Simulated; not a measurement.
One cell, run at 4 values of the k-point mesh.
- system: ZnCu (Pm-3m, 2 atoms in the cell)
- method: unnamed code, DFT, r2SCAN, all-electron LAPW, scalar-relativistic; cutoff 301.27 eV, Fermi–Dirac smearing of 0.05 eV
ΔE is the free energy less its value at the densest setting, 17×17×17.
Dashed lines or grey bands mark the tolerance: 1 meV/atom.
On logarithmic panels, open markers lie below the reference value and filled ones above.
Values: 4×4×4, 6×6×6, 9×9×9 and 17×17×17.

### How do the results converge (to 1 meV/atom)?

The free energy at the last setting but one, 9×9×9, is still more than 1 meV/atom from the densest setting's value, so the scan doesn't show it converged. It is off by 34 meV/atom at 4×4×4, 43 meV/atom at 6×6×6 and 7.9 meV/atom at 9×9×9 (on both sides of it).

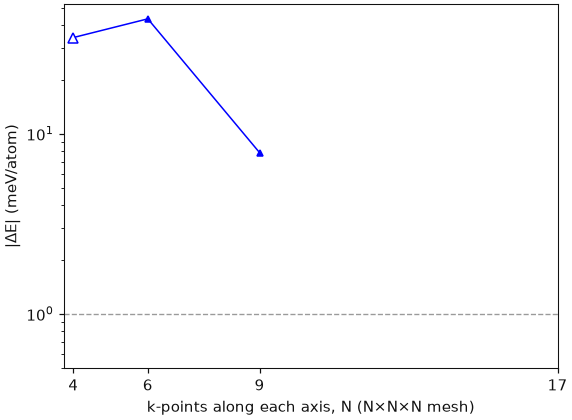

Run times: 4 timed runs behind this (inputs of 2 atoms) took 9.6 to 60 s of wall time each, on one thread of AMD EPYC 7R43 (Zen 3). The hosts were shared, so the times are rough. The program was a development build.
